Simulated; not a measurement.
Input

```
crystal:
  lattice:
    - [3.2300235105, 0.0, 0.0]
    - [0.0, 5.2142972728, 0.0]
    - [0.0, 0.0, 24.3242747163]
  atoms:
    - { symbol: Zn, position: [0.0, 0.9984156875, 0.3083339622] }
    - { symbol: O, position: [0.0, 0.6194843125, 0.3083339622] }
    - { symbol: Zn, position: [0.5, 0.4984156875, 0.3466671697] }
    - { symbol: O, position: [0.5, 0.1194843125, 0.3466671697] }
    - { symbol: Zn, position: [0.5, 0.9984156875, 0.4233335849] }
    - { symbol: O, position: [0.5, 0.6194843125, 0.4233335849] }
    - { symbol: Zn, position: [0.0, 0.4984156875, 0.4616667924] }
    - { symbol: O, position: [0.0, 0.1194843125, 0.4616667924] }
    - { symbol: Zn, position: [0.0, 0.9984156875, 0.5383332076] }
    - { symbol: O, position: [0.0, 0.6194843125, 0.5383332076] }
    - { symbol: Zn, position: [0.5, 0.4984156875, 0.5766664151] }
    - { symbol: O, position: [0.5, 0.1194843125, 0.5766664151] }
    - { symbol: Zn, position: [0.5, 0.9984156875, 0.6533328303] }
    - { symbol: O, position: [0.5, 0.6194843125, 0.6533328303] }
    - { symbol: Zn, position: [0.0, 0.4984156875, 0.6916660378] }
    - { symbol: O, position: [0.0, 0.1194843125, 0.6916660378] }
basis:
  ecutwfc: 420
kpoints:
  mp_grid: { grid: [8, 5, 1] }
hamiltonian:
  xc: pbesol
scf:
  occupations: { method: gaussian, width: 0.05 }
output:
  forces: true
  eigenvalues: true
  write_density: true
  write_potential: true
  elf: true
  volumetric_format: npy
relax:
  adjacent_minimum: "off"
  f_tol: 0.02
  max_steps: 60
efield:
  axis: 3
  dipole_correction: true
  ramp_width: 0.04
```

Launched as:

```sh
dft run input.yaml --threads 2 --pin off --max-ram 5120MiB --backend cpu --events-out ev --progress --plain --runs-dir out
```

The fields are those of the run's last geometry, not of the input's.

All numbers below come from DFT PBEsol, scalar-relativistic, plane waves, PAW.

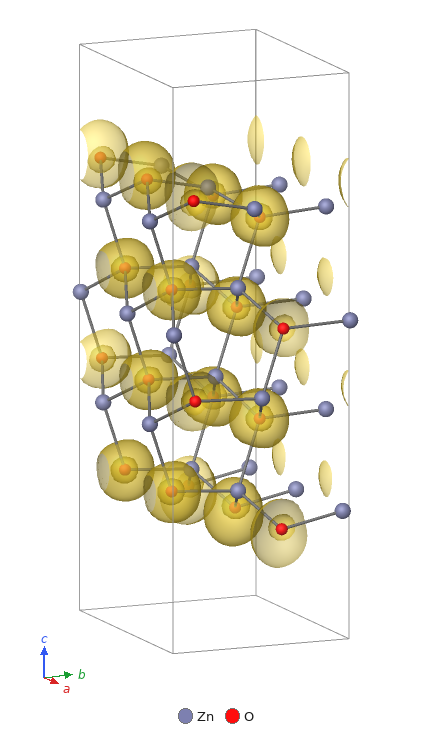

ZnO (slab). Isosurface of the electron localisation function at 0.7 (yellow), seen slightly off an axis. Only the valence region is drawn (cores and ρ < 0.01 e/Å³ removed). Sticks mark near contacts.

Core electrons are frozen (PAW), and the valence fields are smoothed inside the atomic spheres.

**What do the ELF domains correspond to?**

The surface consists of eight regions wrapped around O (the valence shell of each), counted in one cell of 16 atoms. Counts are for one cell; the picture repeats the cell along the surface.

Values along some short contacts:
Zn–O (1.84 Å): the ELF peaks at about 0.80 in the valence shell of O, 0.6 Å from its nucleus, and is about 0.35 at the midpoint. Zn–O (1.91 Å): the ELF peaks at about 0.80 in the valence shell of O, 0.6 Å from its nucleus, and is about 0.30 at the midpoint: no localised pair shows between them.

**Metal or insulator at this level of theory?**

It is gapped, with a Kohn–Sham gap of 0.87 eV on the k-point mesh, an upper bound to the gap of this method.

Timing: the PBEsol relaxation behind this (16 atoms in its input) took 4.9 min of wall time on 2 threads of Arm Neoverse V1, with a peak memory of 0.97 GiB. The host was shared with other jobs. The program was a development build.
